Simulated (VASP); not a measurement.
# Geometry relaxation of RhTe₂ (part 1 of 3)

System: RhTe₂ (P-3m1, 3 atoms in the cell).
Method: Kohn-Sham DFT of a periodic cell, revPBE with D3(BJ), VASP PAW PBE potentials, recommended, no spin polarisation (VASP 6.6.1).

The structure derives from an entry of the Crystallography Open Database. It belongs to a series of runs on one base structure; here: dispersion = D3(BJ).

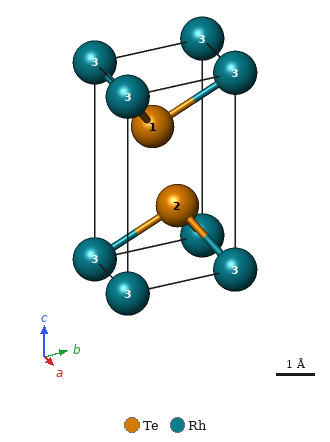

**Figure 1.** The input geometry (ball-and-stick view of the cell of the calculation, seen slightly off an axis; atoms are numbered from 1 in the order of the input). Near neighbours in the crystal (not all of them lie inside the picture): Te has 3 Rh at 2.64 Å; Rh has 6 Te at 2.64 Å.

### INCAR
```
PREC = Accurate
ENCUT = 600
EDIFF = 1E-7
ISMEAR = -1
SIGMA = 0.05
LREAL = F
LASPH = T
NELM = 80
ALGO = Fast
ISIF = 3
LWAVE = F
LCHARG = F
GGA = RE
IVDW = 12
IBRION = 2
NSW = 60
EDIFFG = -0.02
```

### KPOINTS
```
regular mesh
0
Gamma
  8 8 5
```

### POSCAR
```
Te2Rh
1.0
    3.9200000000      0.0000000000      0.0000000000
   -1.9600000000      3.3948195828      0.0000000000
    0.0000000000      0.0000000000      5.4100000000
Te Rh
2 1
Direct
    0.6666666667      0.3333333333      0.7500000000
    0.3333333333      0.6666666667      0.2500000000
    0.0000000000      0.0000000000      0.0000000000
```

Launch command:
```bash
cat potpaw_PBE.64/Te/POTCAR potpaw_PBE.64/Rh_pv/POTCAR > POTCAR
mpirun -np 1 vasp_std > vasp.out
```

### OSZICAR
```
N       E                     dE             d eps       ncg     rms          rms(c)
DAV:   1     0.171863138055E+03    0.17186E+03   -0.15065E+04  1640   0.156E+03
DAV:   2    -0.684725760684E+01   -0.17871E+03   -0.17625E+03  1635   0.328E+02
DAV:   3    -0.135630328112E+02   -0.67158E+01   -0.65757E+01  1638   0.608E+01
DAV:   4    -0.136832253040E+02   -0.12019E+00   -0.11961E+00  1616   0.777E+00
DAV:   5    -0.136857148514E+02   -0.24895E-02   -0.24894E-02  1631   0.105E+00    0.113E+01
RMM:   6    -0.135318680280E+02    0.15385E+00   -0.24502E-01  1360   0.440E+00    0.633E+00
RMM:   7    -0.135237610480E+02    0.81070E-02   -0.27375E-01  1360   0.264E+00    0.142E+00
RMM:   8    -0.134980416497E+02    0.25719E-01   -0.79448E-02  1360   0.237E+00    0.414E-01
RMM:   9    -0.134970279762E+02    0.10137E-02   -0.14510E-02  1368   0.834E-01    0.161E-01
RMM:  10    -0.134972440378E+02   -0.21606E-03   -0.14643E-03  1397   0.298E-01    0.934E-02
RMM:  11    -0.134973090801E+02   -0.65042E-04   -0.27410E-04  1382   0.143E-01    0.228E-02
RMM:  12    -0.134973101910E+02   -0.11110E-05   -0.11497E-04  1388   0.736E-02    0.108E-02
RMM:  13    -0.134973130662E+02   -0.28752E-05   -0.21774E-05  1466   0.348E-02    0.576E-03
RMM:  14    -0.134973121019E+02    0.96433E-06   -0.42351E-06  1386   0.136E-02    0.167E-03
RMM:  15    -0.134973120791E+02    0.22804E-07   -0.97240E-07  1191   0.748E-03
   1 F= -.16475792E+02 E0= -.16470229E+02  d E =-.164758E+02
       N       E                     dE             d eps       ncg     rms          rms(c)
DAV:   1    -0.142012178718E+02   -0.70391E+00   -0.12859E+01  1408   0.388E+01    0.719E+00
RMM:   2    -0.140205400280E+02    0.18068E+00   -0.75701E+00  1360   0.221E+01    0.479E+00
RMM:   3    -0.134329098112E+02    0.58763E+00   -0.11605E+00  1360   0.938E+00    0.101E+00
RMM:   4    -0.134165223508E+02    0.16387E-01   -0.12478E-01  1360   0.169E+00    0.645E-01
RMM:   5    -0.134139301276E+02    0.25922E-02   -0.19901E-02  1360   0.118E+00    0.426E-01
RMM:   6    -0.134139045372E+02    0.25590E-04   -0.43941E-03  1363   0.457E-01    0.177E-01
RMM:   7    -0.134140624252E+02   -0.15789E-03   -0.12651E-03  1368   0.242E-01    0.600E-02
RMM:   8    -0.134140698997E+02   -0.74745E-05   -0.16585E-04  1363   0.104E-01    0.291E-02
RMM:   9    -0.134140644307E+02    0.54690E-05   -0.65554E-05  1450   0.627E-02    0.177E-02
RMM:  10    -0.134140644956E+02   -0.64884E-07   -0.14171E-05  1434   0.238E-02    0.128E-02
RMM:  11    -0.134140618628E+02    0.26327E-05   -0.24778E-06  1385   0.132E-02    0.897E-03
RMM:  12    -0.134140630743E+02   -0.12115E-05   -0.10187E-06  1287   0.916E-03    0.315E-03
RMM:  13    -0.134140629804E+02    0.93963E-07   -0.25822E-07   906   0.368E-03
   2 F= -.16511510E+02 E0= -.16506524E+02  d E =-.357172E-01
       N       E                     dE             d eps       ncg     rms          rms(c)
DAV:   1    -0.134865495617E+02   -0.72486E-01   -0.19499E+00  1410   0.153E+01    0.265E+00
RMM:   2    -0.134475674141E+02    0.38982E-01   -0.10082E+00  1360   0.812E+00    0.178E+00
RMM:   3    -0.133715071070E+02    0.76060E-01   -0.15731E-01  1360   0.348E+00    0.319E-01
RMM:   4    -0.133696362583E+02    0.18708E-02   -0.19724E-02  1360   0.699E-01    0.227E-01
RMM:   5    -0.133692605994E+02    0.37566E-03   -0.19316E-03  1360   0.335E-01    0.159E-01
RMM:   6    -0.133693309071E+02   -0.70308E-04   -0.42614E-04  1365   0.139E-01    0.731E-02
RMM:   7    -0.133693358362E+02   -0.49292E-05   -0.13072E-04  1371   0.810E-02    0.100E-02
RMM:   8    -0.133693372702E+02   -0.14339E-05   -0.30700E-05  1421   0.398E-02    0.122E-02
RMM:   9    -0.133693369177E+02    0.35250E-06   -0.55410E-06  1483   0.200E-02    0.109E-02
RMM:  10    -0.133693350152E+02    0.19025E-05   -0.21298E-06  1359   0.124E-02    0.262E-03
RMM:  11    -0.133693351374E+02   -0.12226E-06   -0.45045E-07  1083   0.654E-03    0.144E-03
RMM:  12    -0.133693351284E+02    0.90013E-08   -0.11551E-07   793   0.299E-03
   3 F= -.16514472E+02 E0= -.16509692E+02  d E =-.386796E-01
       N       E                     dE             d eps       ncg     rms          rms(c)
DAV:   1    -0.133861119309E+02   -0.16777E-01   -0.66807E-01  1391   0.675E+00    0.978E-01
RMM:   2    -0.133802183532E+02    0.58936E-02   -0.12901E-01  1360   0.298E+00    0.693E-01
RMM:   3    -0.133709332747E+02    0.92851E-02   -0.21953E-02  1360   0.133E+00    0.189E-01
RMM:   4    -0.133705113563E+02    0.42192E-03   -0.23045E-03  1360   0.310E-01    0.123E-01
RMM:   5    -0.133705316452E+02   -0.20289E-04   -0.47380E-04  1360   0.165E-01    0.707E-02
RMM:   6    -0.133705253674E+02    0.62778E-05   -0.16548E-04  1364   0.106E-01    0.156E-02
RMM:   7    -0.133705267385E+02   -0.13712E-05   -0.34688E-05  1429   0.475E-02    0.884E-03
RMM:   8    -0.133705263613E+02    0.37720E-06   -0.84531E-06  1425   0.239E-02    0.457E-03
RMM:   9    -0.133705256588E+02    0.70251E-06   -0.20280E-06  1366   0.112E-02    0.188E-03
RMM:  10    -0.133705261587E+02   -0.49988E-06   -0.30662E-07   930   0.513E-03    0.294E-03
RMM:  11    -0.133705256146E+02    0.54413E-06   -0.12874E-07   804   0.310E-03    0.326E-03
RMM:  12    -0.133705258967E+02   -0.28210E-06   -0.60635E-08   796   0.218E-03    0.577E-04
RMM:  13    -0.133705258996E+02   -0.29040E-08   -0.95568E-09   613   0.929E-04
   4 F= -.16532692E+02 E0= -.16528081E+02  d E =-.182196E-01
       N       E                     dE             d eps       ncg     rms          rms(c)
DAV:   1    -0.134817583775E+02   -0.11123E+00   -0.60017E+00  1389   0.202E+01    0.297E+00
RMM:   2    -0.134369251591E+02    0.44833E-01   -0.12179E+00  1360   0.907E+00    0.211E+00
RMM:   3    -0.133455158925E+02    0.91409E-01   -0.20818E-01  1360   0.406E+00    0.581E-01
RMM:   4    -0.133417659151E+02    0.37500E-02   -0.23383E-02  1360   0.941E-01    0.379E-01
RMM:   5    -0.133418826767E+02   -0.11676E-03   -0.46680E-03  1362   0.536E-01    0.231E-01
RMM:   6    -0.133417569754E+02    0.12570E-03   -0.17161E-03  1361   0.334E-01    0.540E-02
RMM:   7    -0.133417903627E+02   -0.33387E-04   -0.37871E-04  1435   0.146E-01    0.284E-02
RMM:   8    -0.133417921229E+02   -0.17602E-05   -0.67777E-05  1415   0.719E-02    0.133E-02
RMM:   9    -0.133417906471E+02    0.14757E-05   -0.22895E-05  1483   0.381E-02    0.599E-03
RMM:  10    -0.133417923073E+02   -0.16602E-05   -0.47185E-06  1359   0.197E-02    0.816E-03
RMM:  11    -0.133417907144E+02    0.15929E-05   -0.13944E-06  1345   0.108E-02    0.807E-03
RMM:  12    -0.133417919252E+02   -0.12108E-05   -0.65377E-07  1137   0.712E-03    0.450E-03
RMM:  13    -0.133417919212E+02    0.40491E-08   -0.14993E-07   830   0.326E-03
   5 F= -.16555553E+02 E0= -.16550590E+02  d E =-.410809E-01
       N       E                     dE             d eps       ncg     rms          rms(c)
DAV:   1    -0.133440329161E+02   -0.22410E-02   -0.87001E-03  1415   0.787E-01    0.111E-01
RMM:   2    -0.133439623337E+02    0.70582E-04   -0.16444E-03  1360   0.339E-01    0.790E-02
RMM:   3    -0.133438385852E+02    0.12375E-03   -0.28009E-04  1360   0.150E-01    0.214E-02
RMM:   4    -0.133438320858E+02    0.64993E-05   -0.31157E-05  1360   0.368E-02    0.133E-02
RMM:   5    -0.133438319340E+02    0.15183E-06   -0.61430E-06  1361   0.183E-02    0.789E-03
RMM:   6    -0.133438318252E+02    0.10879E-06   -0.17977E-06  1370   0.111E-02    0.172E-03
RMM:   7    -0.133438320289E+02   -0.20367E-06   -0.43903E-07   983   0.502E-03    0.108E-03
RMM:   8    -0.133438321134E+02   -0.84499E-07   -0.83609E-08   787   0.247E-03
   6 F= -.16555592E+02 E0= -.16550643E+02  d E =-.411198E-01
       N       E                     dE             d eps       ncg     rms          rms(c)
DAV:   1    -0.134182114909E+02   -0.74379E-01   -0.68654E-01  1399   0.922E+00    0.154E+00
RMM:   2    -0.134049422992E+02    0.13269E-01   -0.33960E-01  1360   0.470E+00    0.110E+00
RMM:   3    -0.133764034064E+02    0.28539E-01   -0.56248E-02  1360   0.208E+00    0.205E-01
RMM:   4    -0.133757087149E+02    0.69469E-03   -0.66323E-03  1360   0.429E-01    0.121E-01
RMM:   5    -0.133756268813E+02    0.81834E-04   -0.53522E-04  1363   0.162E-01    0.927E-02
RMM:   6    -0.133756368102E+02   -0.99289E-05   -0.12899E-04  1378   0.737E-02    0.526E-02
RMM:   7    -0.133756404865E+02   -0.36763E-05   -0.36641E-05  1389   0.464E-02    0.716E-03
RMM:   8    -0.133756411270E+02   -0.64053E-06   -0.12309E-05  1377   0.254E-02    0.631E-03
RMM:   9    -0.133756417587E+02   -0.63172E-06   -0.25173E-06  1389   0.149E-02    0.319E-03
RMM:  10    -0.133756422088E+02   -0.45007E-06   -0.84553E-07  1220   0.788E-03    0.287E-03
RMM:  11    -0.133756424262E+02   -0.21739E-06   -0.16363E-07   826   0.413E-03    0.119E-03
RMM:  12    -0.133756425661E+02   -0.13987E-06   -0.39922E-08   791   0.190E-03    0.312E-04
RMM:  13    -0.133756425134E+02    0.52624E-07   -0.12814E-08   630   0.114E-03
   7 F= -.16557988E+02 E0= -.16553045E+02  d E =-.239667E-02
       N       E                     dE             d eps       ncg     rms          rms(c)
DAV:   1    -0.133871475945E+02   -0.11505E-01   -0.52843E-02  1399   0.255E+00    0.432E-01
RMM:   2    -0.133861681753E+02    0.97942E-03   -0.26887E-02  1360   0.132E+00    0.306E-01
RMM:   3    -0.133839210874E+02    0.22471E-02   -0.43983E-03  1360   0.580E-01    0.540E-02
RMM:   4    -0.133838661287E+02    0.54959E-04   -0.58669E-04  1360   0.123E-01    0.358E-02
RMM:   5    -0.133838577821E+02    0.83466E-05   -0.41824E-05  1363   0.452E-02    0.310E-02
RMM:   6    -0.133838555872E+02    0.21948E-05   -0.82829E-06  1384   0.191E-02    0.254E-02
RMM:   7    -0.133838560307E+02   -0.44345E-06   -0.10108E-05  1384   0.172E-02    0.148E-02
RMM:   8    -0.133838546797E+02    0.13510E-05   -0.21670E-06  1360   0.112E-02    0.726E-03
RMM:   9    -0.133838543896E+02    0.29016E-06   -0.98811E-07  1207   0.563E-03    0.180E-03
RMM:  10    -0.133838544547E+02   -0.65161E-07   -0.15534E-07   815   0.341E-03
   8 F= -.16558089E+02 E0= -.16553147E+02  d E =-.249719E-02
```

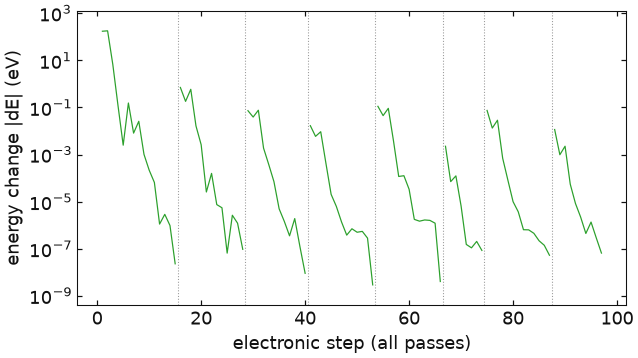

**Figure 2.** Convergence of the self-consistent field: energy change |dE| against the electronic step. Each stretch between dotted lines is the SCF of one geometry step of a relaxation. The 8 ionic steps take 8 to 15 electronic steps each. The density is held fixed in the first few steps, and dE rises again when its update begins.

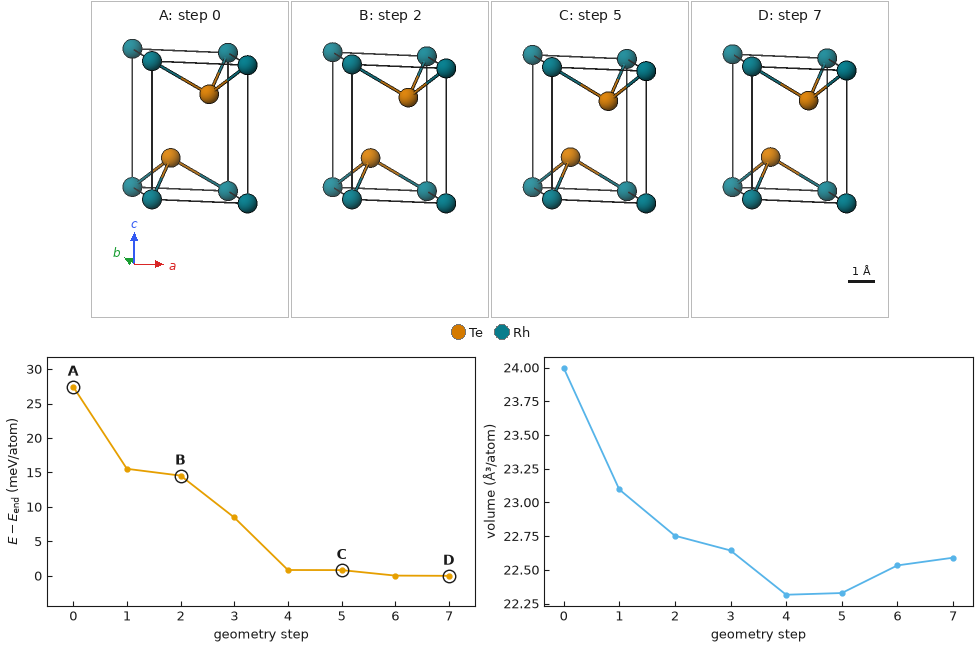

**Figure 3.** Frames of the relaxation (ball-and-stick view of the cell of the calculation, seen slightly off an axis) above the curves, on which the letters mark them (steps are counted from 0).

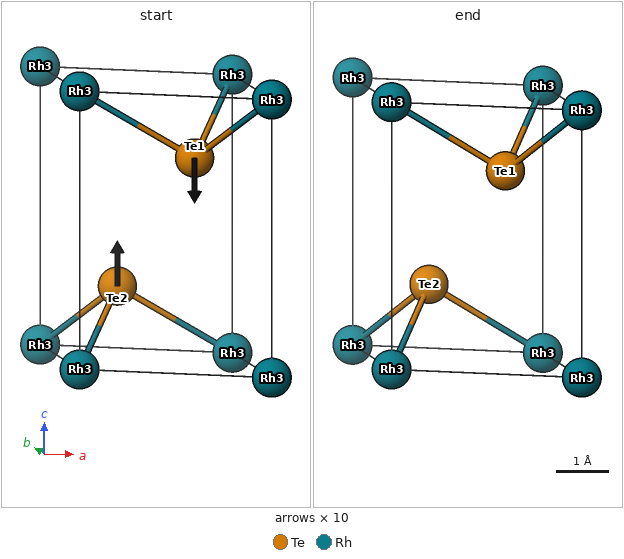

**Figure 4.** Before (left) and after (right) the relaxation, at one scale (ball-and-stick view of the cell of the calculation, seen slightly off an axis). The black arrows give the displacements (without the part carried along by the change of the cell), magnified 10 times. The energy falls by 27.4 meV per atom in 7 geometry steps. Largest force component: 0.48 eV/Å at the start, 0.011 eV/Å at the end. The largest moves relative to the cell, 0.089 Å, are those of Te1 and Te2. Rh stays in place. The drawn cell changes as follows: a = b 3.920 → 3.880 Å (−1.0 %), c 5.410 → 5.199 Å (−3.9 %); the volume changes by −5.9 %. The space group stays P-3m1 (No. 164). (Atoms are counted from 1 in the order of the input.)

### Parts of OUTCAR
```
PREC = Accurate
   ENCUT = 600
   EDIFF = 1E-7
   ISMEAR = -1
   LREAL = F
   LASPH = T
   NELM = 80
   ISIF = 3
   GGA = RE
   IVDW = 12
   IBRION = 2
   NSW = 60
   EDIFFG = -0.02
 IVDW          = 12
 VDW_S6        =  1.00000000  s6, scaling of the dipole-dipole dispersion
 VDW_S8        =  2.35500002  s8, scaling of the dipole-quadrupole dispersion
 VDW_A1        =  0.52380002  a1, scaling of the critical radii
 VDW_A2        =  3.50160003  a2, offset of the critical radii
 VDW_RADIUS    = 50.20216178  two-body interaction cutoff (in Angstroms)
 VDW_CNRADIUS  = 21.16708996  CN, coordination number cutoff (in Angstroms)

 ion  position               nearest neighbor table
   1  0.667  0.333  0.750-   3 2.64   3 2.64   3 2.64   2 3.53   2 3.53   2 3.53   2 3.53   2 3.53
                             2 3.53
   2  0.333  0.667  0.250-   3 2.64   3 2.64   3 2.64   1 3.53   1 3.53   1 3.53   1 3.53   1 3.53
                             1 3.53
   3  0.000  0.000  0.000-   1 2.64   2 2.64   2 2.64   1 2.64   1 2.64   2 2.64

  LATTYP: Found a hexagonal cell.
 ALAT       =     3.9200000000
 C/A-ratio  =     1.3801020408

  Lattice vectors:

 A1 = (   3.9200000000,   0.0000000000,   0.0000000000)
 A2 = (  -1.9600000000,   3.3948195828,   0.0000000000)
 A3 = (   0.0000000000,   0.0000000000,   5.4100000000)

Analysis of symmetry for initial positions (statically):
=====================================================================
 Subroutine PRICEL returns:
 Original cell was already a primitive cell.

 Routine SETGRP: Setting up the symmetry group for a
 hexagonal supercell.

 Subroutine GETGRP returns: Found 12 space group operations
 (whereof 12 operations were pure point group operations)
 out of a pool of 24 trial point group operations.

The static configuration has the point symmetry D_3d.

Analysis of symmetry for dynamics (positions and initial velocities):
=====================================================================
 Subroutine PRICEL returns:
 Original cell was already a primitive cell.

 Routine SETGRP: Setting up the symmetry group for a
 hexagonal supercell.

 Subroutine GETGRP returns: Found 12 space group operations
 (whereof 12 operations were pure point group operations)
 out of a pool of 24 trial point group operations.

The dynamic configuration has the point symmetry D_3d.

 Subroutine INISYM returns: Found 12 space group operations
 (whereof 12 operations are pure point group operations),
 and found     1 'primitive' translations

----------------------------------------------------------------------------------------

                                     Primitive cell

  volume of cell :      71.9946
```

Cost: the revPBE+D3(BJ) cell relaxation behind this (3 atoms in its input) took 8.7 min (wall time) on one MPI rank of AMD EPYC 7R13 (Zen 3). The host was shared with other jobs, which can slow a run.
